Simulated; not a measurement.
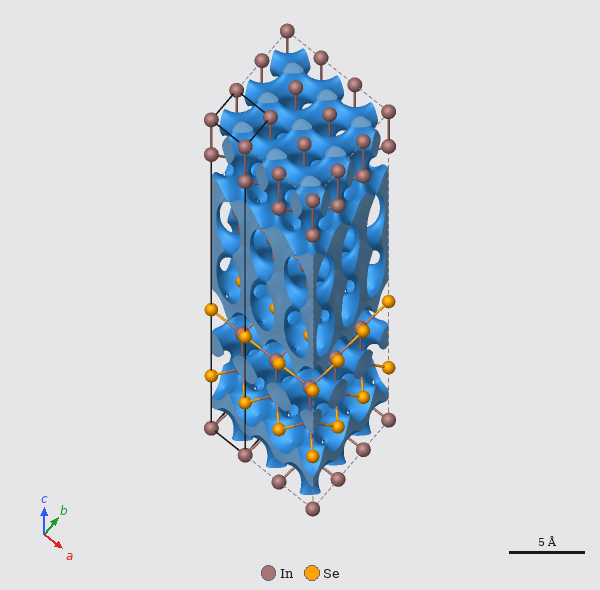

Crystal voids of InSe (R3m, No. 160): the blue surface encloses the regions where the procrystal electron density, the sum of the densities of spherically averaged neutral Hartree-Fock atoms, is below 0.01 e/bohr³ (3×3×1 cells, view from a free direction). No self-consistent density enters. Pale faces close the region where the drawn box cuts it. From Rb on the atoms have core potentials, so only their outer electrons count. The usual level for crystal voids is 0.002 e/bohr³; this crystal has almost no region below it, so a higher level is used, which marks the interstitial space of lowest density.

Source of the atomic positions: a calculation's input that goes back to an entry of the Crystallography Open Database (an earlier step may have relaxed or displaced it).

Space group R3m:H (No. 160). a = 4.000 Å, b = 4.000 Å, c = 24.950 Å, α = 90.00°, β = 90.00°, γ = 120.00°
```
atom  site  symmetry       x       y       z
  In    3a        3m  0.0000  0.0000  0.0000
  In    3a        3m  0.6667  0.3333  0.2211
  Se    3a        3m  0.3333  0.6667  0.0512
  Se    3a        3m  0.0000  0.0000  0.1700
```

What share of the cell is void by this measure?

The voids take about 31 % of the cell (110 Å³ of 345.7 Å³) and are bounded by about 230 Å² of surface per cell.

Are the voids connected in the whole crystal?

Where they connect, they form a three-dimensional network.

How low does the density fall, and where?

To about 0.0028 e/bohr³ near 0.00, 0.00, 0.77 (fractional), 2.7 Å from the nearest nucleus.

At what density do the voids first join through the crystal?

At about 0.0055 e/bohr³, as a two-dimensional network in layers parallel to (001).
